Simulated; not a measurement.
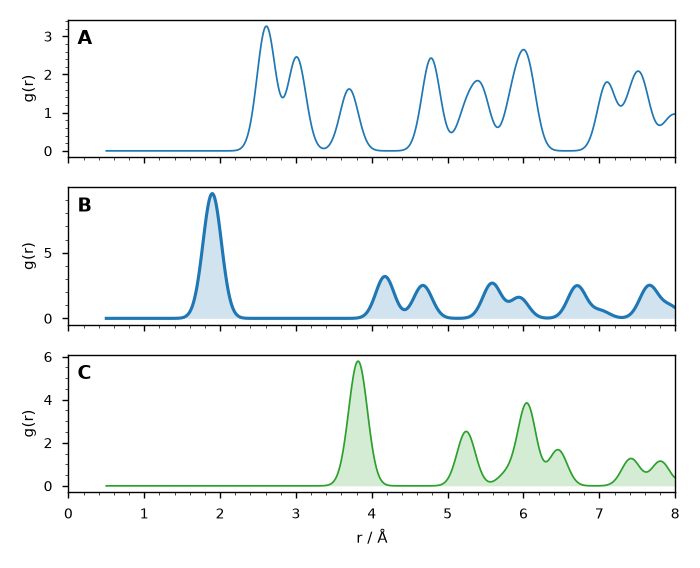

Partial pair correlation functions g(r) computed from the static structure of Ta2O5, each distance broadened by a Gaussian of σ = 0.12 Å. Structure used: the geometry relaxed with the program, DFT r2SCAN, scalar-relativistic, plane waves, PAW.

```
CELL_PARAMETERS angstrom
5.24711 0.00000 0.00000
0.00000 5.24711 0.00000
0.00000 0.00000 9.55142
ATOMIC_POSITIONS crystal
Ta 0.00000 0.00000 0.19725
Ta 0.50000 0.50000 0.30275
O 0.00000 0.00000 0.00000
O 0.75000 0.25000 0.25000
O 0.25000 0.75000 0.25000
O 0.75000 0.75000 0.25000
O 0.25000 0.25000 0.25000
Ta 0.50000 0.50000 0.69725
Ta 0.00000 0.00000 0.80275
O 0.50000 0.50000 0.50000
O 0.25000 0.75000 0.75000
O 0.75000 0.25000 0.75000
O 0.25000 0.25000 0.75000
O 0.75000 0.75000 0.75000
```

> Assign each lettered curve to its atom pair.

panel A is O–O (first distance 2.62 Å); panel B is Ta–O (first distance 1.88 Å); panel C is Ta–Ta (first distance 3.77 Å).

> Tabulate the first and second shells, merging distances less than 0.12 Å apart and averaging over sites.

```
 pair  first shell (Å)  neighbours in it  second shell (Å)  neighbours in the second
  O–O             2.62       3.2 O per O              3.02                       3.2
 Ta–O        1.88–1.92        5 O per Ta              4.18                         8
Ta–Ta        3.77–3.84       5 Ta per Ta              5.25                         4
```

Cost: a run of the r2SCAN cell relaxation behind this (7 atoms in its input) needed 26 s of wall time on 2 threads of AMD EPYC 9R45 (Zen 5). The command was `dft run input.yaml --threads 2 --pin off --max-ram 5120MiB --backend cpu --events-out ev --progress --plain --runs-dir out`. The host was shared with other jobs. The program was a development build.
